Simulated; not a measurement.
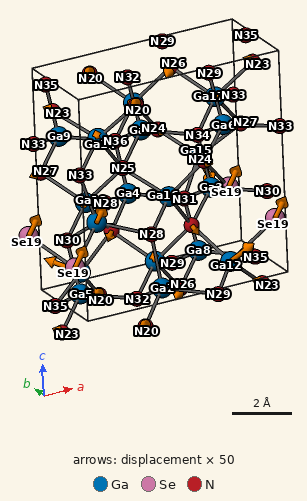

This is a relaxation of a defect cell of composition Ga18SeN17 (cell charge +1). The starting structure is drawn; orange arrows show the displacements, magnified 50 times.

The picture is a ball-and-stick view of the cell of the calculation, seen slightly off an axis.

The calculation used an electronic-structure code, DFT PBEsol, scalar-relativistic, plane waves, PAW. (plane-wave cutoff 420 eV; k-point mesh 2 × 2 × 2; occupations gaussian; smearing width 0.02 eV; mesh shifted by (0.5, 0.5, 0.5); no spin polarisation; atoms relaxed in a fixed cell; force threshold 0.03 eV/Å; at most 40 steps)

What did the optimiser do to the structure, and how much energy did it gain?

Answer. After 3 geometry steps the energy has fallen by 22.8 meV per cell of the calculation. Largest force component: 0.39 eV/Å at the start, 0.0046 eV/Å at the end. The largest moves, 0.028 Å, are those of Ga atoms. Largest moves by element: Ga 0.028 Å, Se 0.023 Å, N 0.011 Å. The cell stays as it was. Near-neighbour distances that change, for instance: Ga–Se 2.310 → 2.292 Å, Ga–N 1.954 → 1.959 Å, Ga–Se 2.325 → 2.321 Å. Cost: 14 s on 8 threads of AMD EPYC 9B14 (Zen 4), on a shared host, peak memory 1.3 GiB.

Limits of the set-up: the periodic images lie only 7.6 Å apart, so the values are limited by the cell's size; the cell is charged, on a uniform background, and energies carry no finite-size correction.
